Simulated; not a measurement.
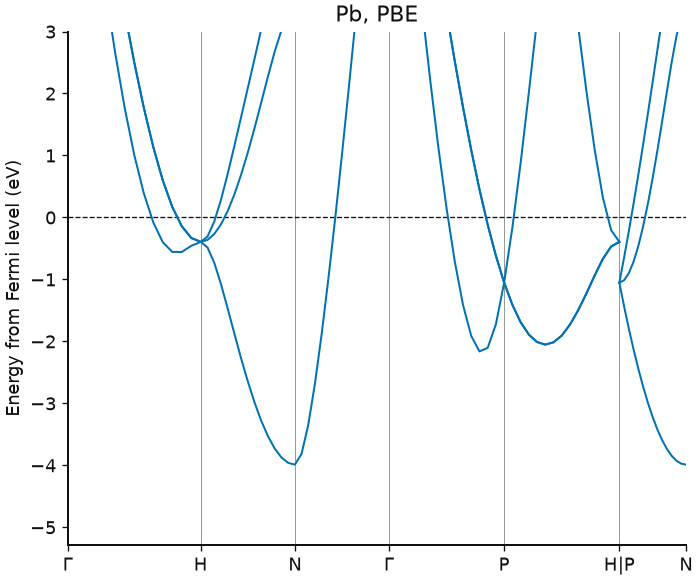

Describe the figure.

Band structure of bcc Pb, space group Im-3m (No. 229), 1 atom in the primitive cell (cubic a = 3.959 Å). Method: PBE, built-in PAW, no spin polarisation, no spin-orbit coupling, 9×9×9 k mesh, 420 eV cutoff, Fermi-Dirac smearing of 0.05 eV. Energies are counted from the Fermi level.

A metal: 3 bands cross the Fermi level along this path. Bands cross the Fermi level on every line of the path.

Spin-orbit coupling is left out, which matters for Pb. The k mesh is thin for a metal, so its Fermi level is uncertain. This isn't the form of Pb at room conditions, which is fcc.

Run time: the PBE band structure behind this took 0.63 s of wall time on 2 threads of Intel Xeon 6975P-C (Granite Rapids), with a peak memory of 0.33 GiB. The host was shared, and the program was a development build.
